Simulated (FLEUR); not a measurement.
# TaN: 7 runs along one coordinate

System: TaN (P-6m2, 2 atoms in the cell).
Method: Kohn-Sham DFT of a periodic cell, PBE, all-electron, no spin polarisation (FLEUR MaX-R8.1 (later development tree)).

The 7 runs differ only in the geometry, by an even scaling of the cell at fixed fractional positions. The structure derives from an entry of the Crystallography Open Database.

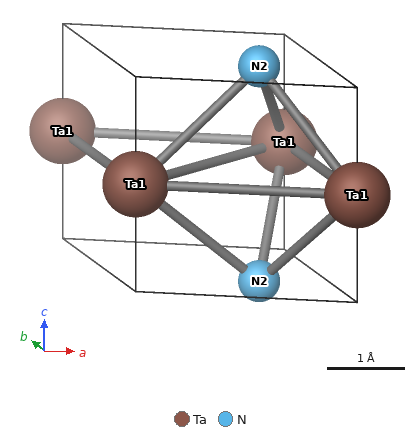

Figure 1. The structure of run 4 (ball-and-stick view of the cell of the calculation, seen slightly off an axis; atoms are numbered from 1 in the order of the input).

**Input of run 4**
```
<?xml version="1.0" encoding="UTF-8" standalone="no"?>
<fleurInput fleurInputVersion="0.39">
   <comment>
      TaN                                                                                                 
   </comment>
   <calculationSetup>
      <cutoffs Kmax="5.0" Gmax="15.5" GmaxXC="15.5" numbands="0"/>
      <scfLoop itmax="60" minDistance="0.00001" maxIterBroyd="15" imix="Anderson" alpha="0.05" precondParam="0.0" spinf="2.0" sdNocoIR="T"/>
      <coreElectrons ctail="T" frcor="F" kcrel="0" coretail_lmax="0"/>
      <xcFunctional name="pbe" relativisticCorrections="F"/>
      <magnetism jspins="1"/>
      <soc l_soc="F" theta="0.0" phi="0.0" spav="F"/>
      <expertModes spex="0" secvar="F"/>
      <geometryOptimization l_f="T" forcealpha="1.0" forcemix="BFGS" epsdisp="0.0005" epsforce="0.0002"/>
      <ldaU l_linMix="F" mixParam="0.05" spinf="1.0"/>
   </calculationSetup>
   <cell>
      <bzIntegration valenceElectrons="32.0" mode="hist" fermiSmearingEnergy="0.00183747">
         <kPointListSelection listName="default-1"/>
         <!-- k-points included here -->
         <xi:include xmlns:xi="http://www.w3.org/2001/XInclude" href="kpts.xml"> </xi:include>
      </bzIntegration>
      <!-- symmetry operations included here -->
      <xi:include xmlns:xi="http://www.w3.org/2001/XInclude" href="sym.xml"> </xi:include>
      <bulkLattice scale="1.0">
         <bravaisMatrix>
            <row-1>    5.5520153540747996     0.0000000000000000     0.0000000000000000</row-1>
            <row-2>   -2.7760076770373998     4.8081863387947301     0.0000000000000000</row-2>
            <row-3>    0.0000000000000000     0.0000000000000000     5.4480804172217994</row-3>
         </bravaisMatrix>
      </bulkLattice>
   </cell>
   <atomSpecies>
      <species name="Tantalum (Ta)" element="Ta" atomicNumber="73">
         <mtSphere radius="2.33" gridPoints="797" logIncrement="0.017"/>
         <atomicCutoffs lmax="10" lnonsphr="8"/>
         <electronConfig flipSpins="F">
            <coreConfig>(1s1/2) (2s1/2) (2p1/2) (2p3/2) (3s1/2) (3p1/2) (3p3/2) (4s1/2) (3d3/2) (3d5/2) (4p1/2) (4p3/2) (4d3/2) (4d5/2)</coreConfig>
            <valenceConfig>(5s1/2) (5p1/2) (5p3/2) (6s1/2) (4f5/2) (4f7/2) (5d3/2) (5d5/2)</valenceConfig>
            <stateOccupation state="(5d3/2)" spinUp="0.600000" spinDown="0.600000"/>
            <stateOccupation state="(5d5/2)" spinUp="0.900000" spinDown="0.900000"/>
         </electronConfig>
         <energyParameters s="6" p="6" d="5" f="4"/>
         <lo type="SCLO" l="0" n="5" eDeriv="0"/>
         <lo type="SCLO" l="1" n="5" eDeriv="0"/>
         <lo type="SCLO" l="2" n="5" eDeriv="2"/>
         <lo type="SCLO" l="3" n="4" eDeriv="2"/>
      </species>
      <species name="Nitrogen (N)" element="N" atomicNumber="7">
         <mtSphere radius="1.44" gridPoints="493" logIncrement="0.021"/>
         <atomicCutoffs lmax="8" lnonsphr="6"/>
         <electronConfig flipSpins="F">
            <coreConfig>(1s1/2)</coreConfig>
            <valenceConfig>(2s1/2) (2p1/2) (2p3/2)</valenceConfig>
            <stateOccupation state="(2p1/2)" spinUp="0.500000" spinDown="0.500000"/>
            <stateOccupation state="(2p3/2)" spinUp="1.000000" spinDown="1.000000"/>
         </electronConfig>
         <energyParameters s="2" p="2" d="3" f="4"/>
         <lo type="SCLO" l="0" n="2" eDeriv="2"/>
         <lo type="SCLO" l="1" n="2" eDeriv="2"/>
         <lo type="SCLO" l="2" n="3" eDeriv="2"/>
      </species>
   </atomSpecies>
   <atomGroups>
      <atomGroup species="Tantalum (Ta)">
         <relPos label="                   1">.0000000000 .0000000000 1.000/2.000</relPos>
         <force calculate="T" relaxXYZ="TTT"/>
      </atomGroup>
      <atomGroup species="Nitrogen (N)">
         <relPos label="                   2">-1.000/3.000 1.000/3.000 .0000000000</relPos>
         <force calculate="T" relaxXYZ="TTT"/>
      </atomGroup>
   </atomGroups>
   <output dos="F" band="F" slice="F">
      <checks vchk="F" cdinf="F"/>
      <bandDOS minEnergy="-.5*Htr" maxEnergy="0.5*Htr" sigma="0.015" storeEVData="T"/>
      <vacuumDOS vacdos="F" integ="F" star="F" nstars="0" locx1="0.0" locy1="0.0" locx2="0.0" locy2="0.0" nstm="0" tworkf="0.0"/>
      <unfoldingBand unfoldBand="F" supercellX="1" supercellY="1" supercellZ="1"/>
      <plotting iplot="0" polar="F">
         <plot TwoD="T" vec1="  1.0  0.0  0.0" vec2="  0.0  1.0  0.0" vec3="  0.0  0.0  1.0" zero="  0.0  0.0  0.0" file="plot"/>
      </plotting>
      <chargeDensitySlicing numkpt="0" minEigenval="0.0" maxEigenval="0.0" nnne="0" pallst="F"/>
      <specialOutput eonly="F"/>
      <moessbauerParams electricFieldGradient="T" isomerShift="T" coreHyperfine="T" valenceHyperfine="T"/>
      <magneticCircularDichroism mcd="F" energyLo="-10.0" energyUp="0.0"/>
   </output>
  <!-- We include the file relax.xml here to enable relaxations (see documentation) -->
  <xi:include xmlns:xi="http://www.w3.org/2001/XInclude" href="relax.xml"> <xi:fallback/> </xi:include>
</fleurInput>
```

Command:
```bash
inpgen -f crystal.txt -profile fastHighL; fleur_MPI
```

Run 5 has the same physical settings and fractional positions; its lattice vectors (Å) are:
```
   2.957458    0.000000    0.000000
  -1.478729    2.561233    0.000000
   0.000000    0.000000    2.902093
```

**Results, with one run withheld**

| run | volume per atom (Å³) | free energy per atom, from the lowest run given (meV) |
| --- | --- | --- |
| 1 | 10.129 | 67.92 |
| 2 | 10.345 | 33.83 |
| 3 | 10.560 | 11.61 |
| 4 | 10.776 | 0.00 |
| 5 | 10.991 | ? |
| 6 | 11.207 | 4.57 |
| 7 | 11.422 | 18.97 |

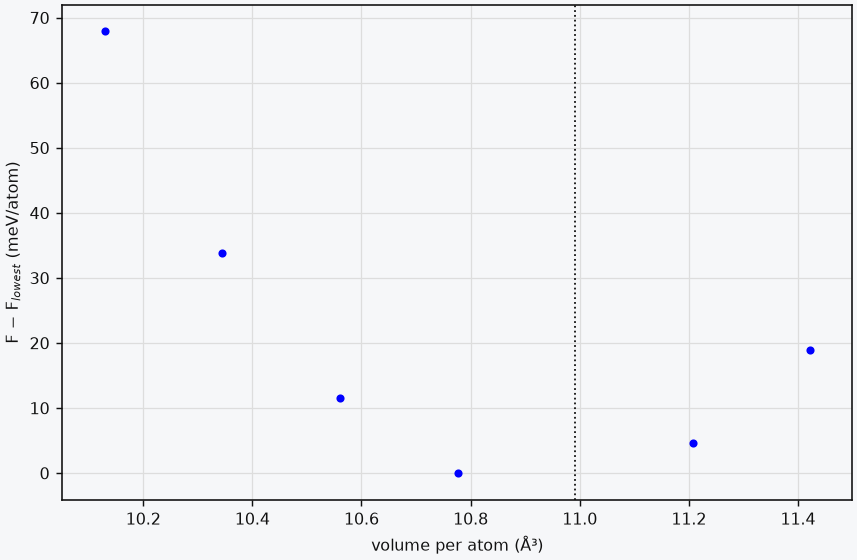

Figure 2. Free energy per atom of the runs given; the dotted line marks run 5.

Estimate the energy of run 5 from the others.

A cubic polynomial in V^(−2/3) (the Birch–Murnaghan form), fitted to the 6 runs given, misses them by at most 0.02 meV per atom. With x = V^(−2/3) − 0.20564 Å⁻², it reads F = 1.8884 + 3271.6 x + 6.2667e+05 x² + 2.9067e+05 x³ (meV per atom). At run 5 it gives −2.05 meV per atom, and the run itself gives −2.02. The fit has its minimum at 10.931 Å³ per atom, where V d²F/dV² gives 335 GPa. Cell shape and fractional positions are held, so this is the stiffness under even scaling; the relaxed bulk modulus wasn't computed.

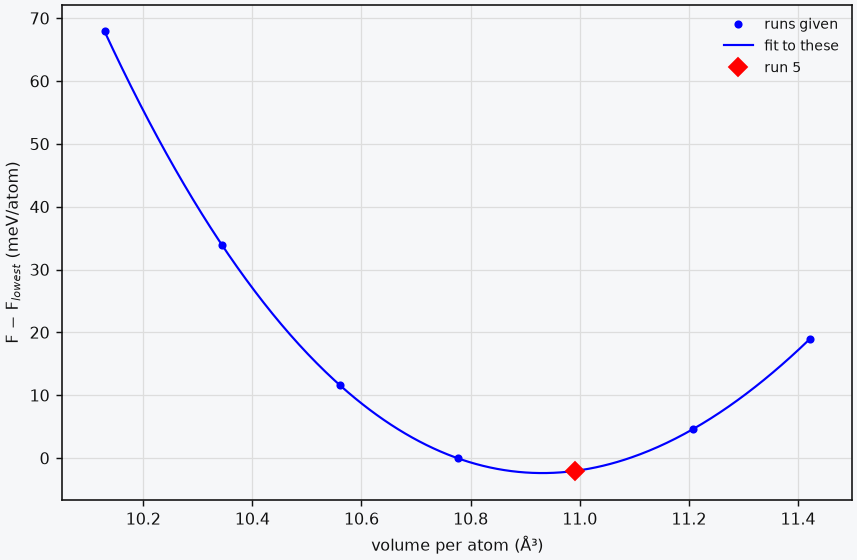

Figure 3. The fit and the withheld run.

**Output (run 5)**
```
Welcome to FLEUR        (www.flapw.de)
      MaX-Release 8.1          (www.max-centre.eu)

 ========== k-point set info ==========
 Selected k-point list: default-1
 k-point list type: mesh
 10 x 10 x 9
 Number of k points: 70

 ------------Calculation Setup---------------------------
 Number of MPI-tasks      :            1
 Number of PE/node        :            1
 Number of OMP-threads    :            1
 Most efficient MPI parallelization for:
           1           2           5           7          10          14          35          70
 Additional eigenvalue parallelization possible
 Number of basis functions:          383
 Approximate size of matrices (H+S) per k-point:         0.004 GB
 --------------------------------------------------------

 Iteration:     1   Distance:      24.92357943 me/bohr^3

 Iteration:     2   Distance:      21.09791832 me/bohr^3

 Iteration:     3   Distance:       8.82341804 me/bohr^3

 Iteration:     4   Distance:       6.63831264 me/bohr^3

 Iteration:     5   Distance:       2.80830095 me/bohr^3

 Iteration:     6   Distance:       0.62146630 me/bohr^3

 Iteration:     7   Distance:       0.44582556 me/bohr^3

 Iteration:     8   Distance:       0.07941202 me/bohr^3

 Iteration:     9   Distance:       0.07903758 me/bohr^3

 Iteration:    10   Distance:       0.01413013 me/bohr^3

 Iteration:    11   Distance:       0.00174388 me/bohr^3

 Iteration:    12   Distance:       0.00179271 me/bohr^3

 Iteration:    13   Distance:       0.00006097 me/bohr^3

 Iteration:    14   Distance:       0.00009328 me/bohr^3

 Iteration:    15   Distance:       0.00002271 me/bohr^3

 Iteration:    16   Distance:       0.00001915 me/bohr^3

 Iteration:    17   Distance:       0.00000692 me/bohr^3

 ********************************************************************
 Run finished successfully
 Stop message:
   all done
 ********************************************************************
```

Notes: Spin–orbit coupling is left out, which matters for Ta.

Wall time of the runs with 2 atoms in the input: PBE equation of state (6 runs), 77 to 96 s each; PBE single point, 2.3 min. They ran on one thread of Arm Neoverse V1. The times give a sense of scale, and aren't a controlled comparison. The hosts were shared, so the times are rough.
